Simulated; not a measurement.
## Electronic structure of Ga$_{2}$S$_{3}$ in real space

The calculation's input:

```
crystal:
  lattice:
    - [5.5625454906, -3.1978788747, -0.0032876207]
    - [5.5625454906, 3.1978788747, -0.0032876207]
    - [-3.6041318897, 0.0, 6.003903124]
  atoms:
    - { symbol: Ga, position: [0.7307204592, 0.863811516, 0.3800451154] }
    - { symbol: Ga, position: [0.863811516, 0.7307204592, 0.8800451154] }
    - { symbol: Ga, position: [0.3596511295, 0.5530584732, 0.3713273136] }
    - { symbol: Ga, position: [0.5530584732, 0.3596511295, 0.8713273136] }
    - { symbol: S, position: [0.7553496606, 0.563523149, 0.494754795] }
    - { symbol: S, position: [0.563523149, 0.7553496606, 0.994754795] }
    - { symbol: S, position: [0.4067718705, 0.2386560466, 0.4865812867] }
    - { symbol: S, position: [0.2386560466, 0.4067718705, 0.9865812867] }
    - { symbol: S, position: [0.9159062742, 0.0905514712, 0.0182884894] }
    - { symbol: S, position: [0.0905514712, 0.9159062742, 0.5182884894] }
kpoints:
  mp_grid: { grid: [4, 4, 4] }
hamiltonian:
  xc: r2scan
  dispersion: rvv10
scf:
  occupations: { method: fermi_dirac, width: 0.03 }
relax:
  f_tol: 0.01
  cell: {}
  max_steps: 120
output:
  write_density: true
  write_potential: true
  elf: true
  volumetric_format: npy
```

Command:

```sh
dft run input.yaml --threads 4 --pin off --max-ram 4608MiB --backend cpu --events-out ev --progress --plain --runs-dir out
```

Below, planes, directions and counts refer to the conventional cell (a = 11.12 Å, b = 6.40 Å, c = 7.02 Å, α = 90.00°, β = 120.97°, γ = 90.00°).

The fields are those of the run's last geometry, not of the input's.

Space group Cc; a cell that goes back to a database of computed crystals (as listed there, or changed since), not necessarily the ambient phase; started from the database structure prototype, which need not be the ambient phase.

Theory: DFT, r2SCAN+rVV10, plane waves, PAW.

Core electrons are frozen (PAW), and the valence fields are smoothed inside the atomic spheres.

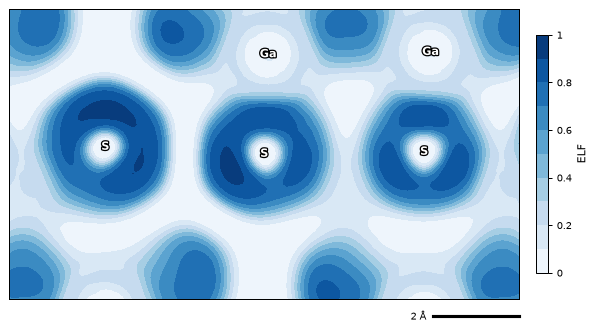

Figure 1. ELF on the (010) plane of the conventional cell.

Question: Describe what can be read from this map.

Answer: The plane passes through Ga and S nuclei. Ga–S (2.32 Å): the ELF peaks at about 0.90 in the valence shell of S, 0.8 Å from its nucleus, and is about 0.70 at the midpoint. The ELF also peaks beside S, away from the bonds: lone-pair regions.

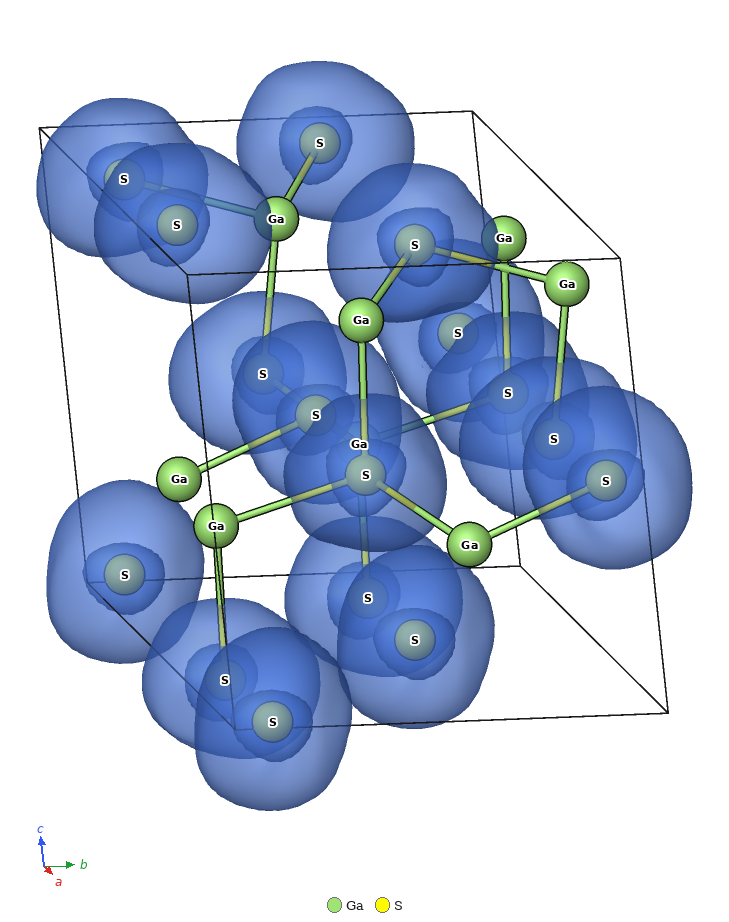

Figure 2. Isosurface of the electron localisation function at 0.7 (blue), seen slightly off an axis. Core shells and regions of very low density are left out. Sticks mark near contacts.

Question: Identify the bonds, lone pairs and shells in this picture.

Answer: The ELF exceeds this value in twelve regions on S in which the atom's valence shell and bonds are merged, counted in one cell of 20 atoms. Regions shared between cells count once. Along the contacts the grid gives the following. Ga–S (2.20 Å): the ELF peaks at about 0.85 in the valence shell of S, 0.9 Å from its nucleus, and is about 0.70 at the midpoint. Ga–S (2.31 Å): the ELF peaks at about 0.90 in the valence shell of S, 0.8 Å from its nucleus, and is about 0.70 at the midpoint.

Question: Does the calculation make it a metal, or give it a gap?

Answer: It is gapped, with a Kohn–Sham gap of 2.3 eV on the k-point mesh (the band edges may lie off the mesh, which would make the gap smaller).

Time and hardware: the r2SCAN+rVV10 relaxation behind this (10 atoms in its input) took 73 s (wall time) on 4 threads of Arm Neoverse V2, with a peak memory of 1.4 GiB. The host was shared, and the program was a development build.
